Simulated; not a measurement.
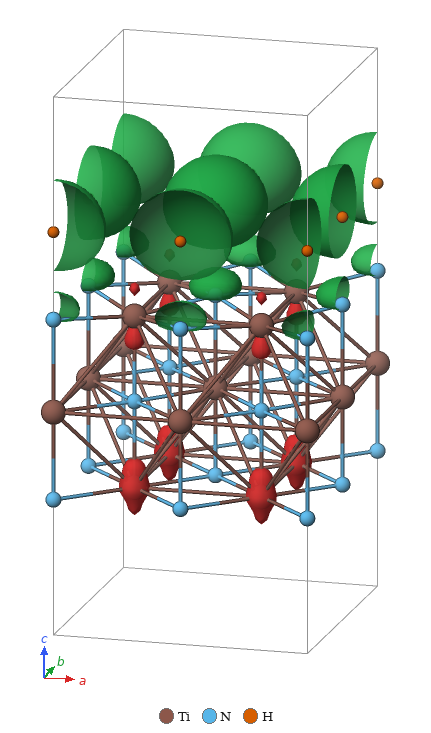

Ti$_{3}$HN$_{3}$ (slab). Isosurfaces of the spin density at +0.02 (green) and −0.02 e/Å³ (red), seen slightly off an axis. Sticks mark near contacts.

A point of a scan over the structure, not its minimum; not relaxed (largest force 1.7 eV/Å); the SCF solution may not be the lowest one; PAW files of the earlier set (soft_1); spin-polarised.

Computed with an electronic-structure code, DFT PBE, scalar-relativistic, plane waves, PAW.

Core electrons are frozen (PAW), and the valence fields are smoothed inside the atomic spheres.

```yaml
crystal:
  lattice:
    - [3.00286, 0.00000, 0.00000]
    - [0.00000, 3.00286, 0.00000]
    - [0.00000, 0.00000, 21.25849]
  atoms:
    - { symbol: Ti, position: [0.50000, 0.50000, 0.18816] }
    - { symbol: N, position: [0.00000, 0.00000, 0.18816] }
    - { symbol: Ti, position: [0.00000, 0.00000, 0.28557] }
    - { symbol: N, position: [0.50000, 0.50000, 0.28401] }
    - { symbol: Ti, position: [0.50000, 0.50000, 0.37891] }
    - { symbol: N, position: [0.00000, 0.00000, 0.38848] }
    - { symbol: H, position: [0.00000, 0.00000, 0.48585] }
```

Question: Which atoms carry the moments, and with what signs?

Answer: The largest spin moments sit on H: +0.5 μB in one cell of 7 atoms: a single local moment. The cell of the calculation (7 atoms) carries 0.7 μB of net spin moment.

Timing: the PBE single point behind this (7 atoms in its input) needed 53 s of wall time on one thread of Arm Neoverse V2, with a peak memory of 0.45 GiB. Launch command: `dft run input.yaml --threads 1 --pin off --max-ram 3072MiB --backend cpu --events-out ev --progress --plain --runs-dir out`. The host was shared with other jobs. The program was a development build.
